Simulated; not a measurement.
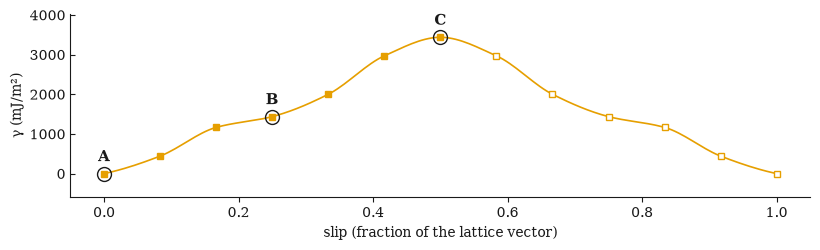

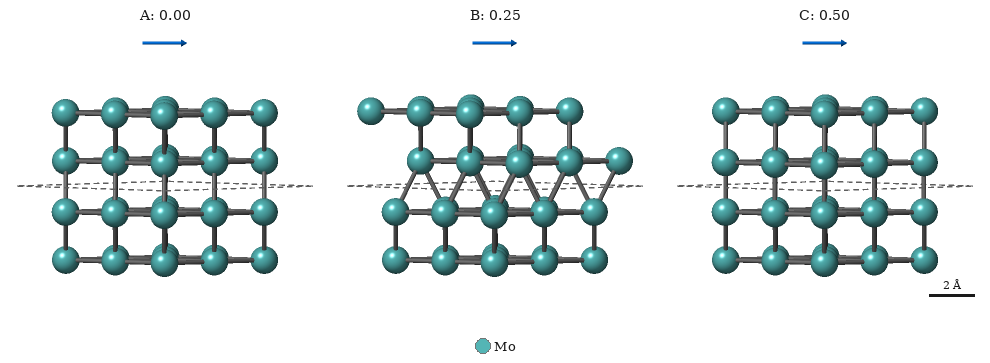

A scan of crystalline Mo (Im-3m): the crystal above a cut along the (0 1 1) plane of the conventional cell (between a plane of Mo below and one of Mo above, 2.22 Å apart) is slid rigidly by fractions of an in-plane lattice vector 4.44 Å long (a generalised stacking fault). One cut stands in each cell, which starts 8.9 Å high; nothing is relaxed, and the dashed outline marks the cut, the arrow on top the direction of slip. The lettered frames are marked on the plot. Hollow markers are points alike by symmetry, not computed again. Style: ball-and-stick. Shown: the layers on both sides of the cut, from the side, nearly along the cut plane.

Computed with an electronic-structure code, DFT PBEsol, scalar-relativistic, plane waves, PAW. Settings: plane-wave cutoff 420 eV; k-point mesh 18 × 18 × 6; occupations gaussian; smearing width 0.15 eV; no spin polarisation. Energies (free energies at the smearing named) are counted from the cell as listed in its source, which wasn't relaxed.

Question: Read off the main features of the energy profile.

Answer: The curve starts and ends at zero, since a full lattice vector restores the crystal. Its highest computed point is 3438 mJ/m² at slip 0.50, which the unstable stacking-fault energy of this rigid path equals or slightly exceeds. No local minimum shows among the points, so there is no metastable fault on this line. The path is symmetric about half-way. Relaxation across the fault would lower the values.

Time and hardware: 7 of the runs behind this (PBEsol single point; inputs of 4 atoms) took 19 to 31 s of wall time each (median 21 s), on 2 threads of Arm Neoverse V2 or Intel Xeon Platinum 8259CL (Skylake/Cascade Lake). Launch command: `dft run input.yaml --threads 2 --pin off --max-ram 5120MiB --backend cpu --events-out ev --progress --plain --runs-dir out`. The hosts were shared with other jobs. The program was a development build.
